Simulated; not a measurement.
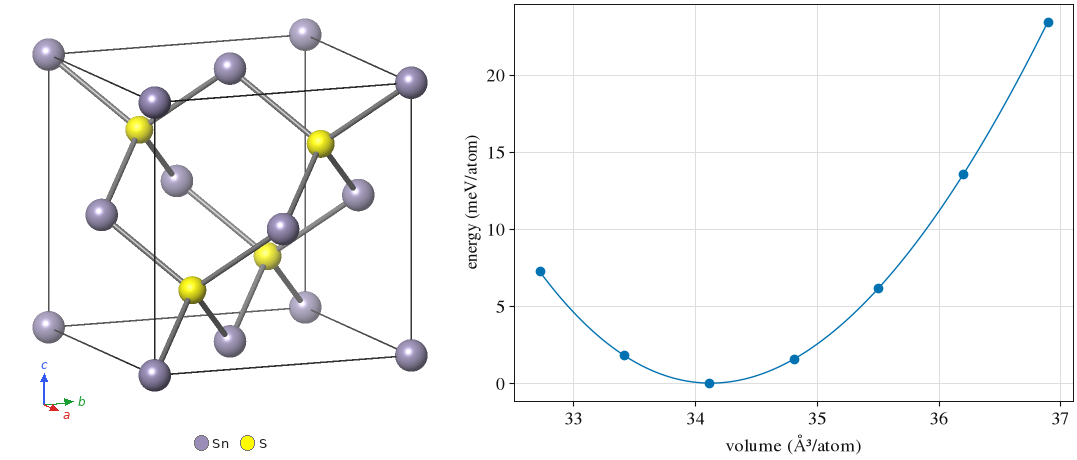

The picture above shows the energy against volume for SnS, space group F-43m (No. 216). The conventional cell is drawn beside the plot.

Structure:
```
CELL_PARAMETERS angstrom
0.00000 3.26514 3.26514
3.26514 0.00000 3.26514
3.26514 3.26514 0.00000
ATOMIC_POSITIONS crystal
Sn 0.00000 0.00000 0.00000
S 0.25000 0.25000 0.25000
```

How it was computed, with an electronic-structure code: plane-wave DFT, no spin polarisation; energies at scaled volumes of the given cell, shape and fractions fixed, counted from the fit's minimum, third-order Birch-Murnaghan fit. Level: HSE06.

```csv
setting,value
k mesh,4×4×4
occupations,Fermi–Dirac
smearing width,0.05 eV
potentials,built-in PAW
wave cutoff,420 eV
density cutoff,1680 eV
```

This calculation gives: equilibrium volume 34.13 Å³/atom and bulk modulus 37.6 GPa.

Now Sn is replaced by Mg on all its sites, which gives MgS in the same structure. What happens?

The equilibrium volume falls from 34.13 to 22.70 Å³/atom (−33 %) and the bulk modulus rises from 37.6 to 59.5 GPa (+58 %).

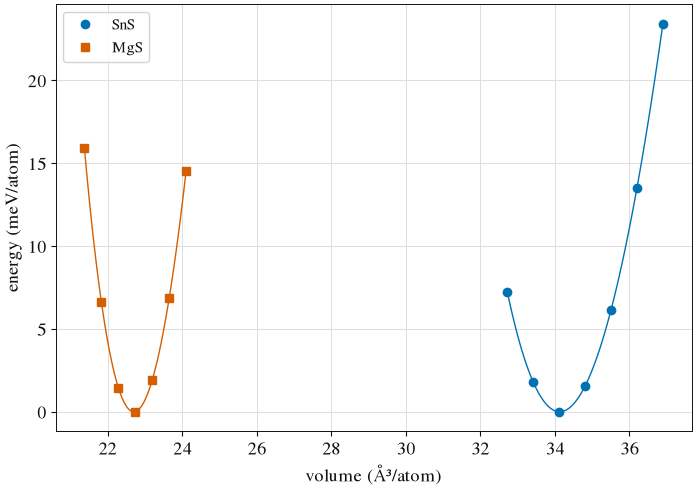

The two results together.

V0 and the bulk modulus come from third-order Birch–Murnaghan fits.

Of two timed runs behind this (HSE06 equation of state; inputs of 2 atoms), the shorter needed 54 s of wall time and the longer 58 s, on 2 threads of AMD EPYC 7R13 (Zen 3). The hosts were shared with other jobs. The program was a development build.
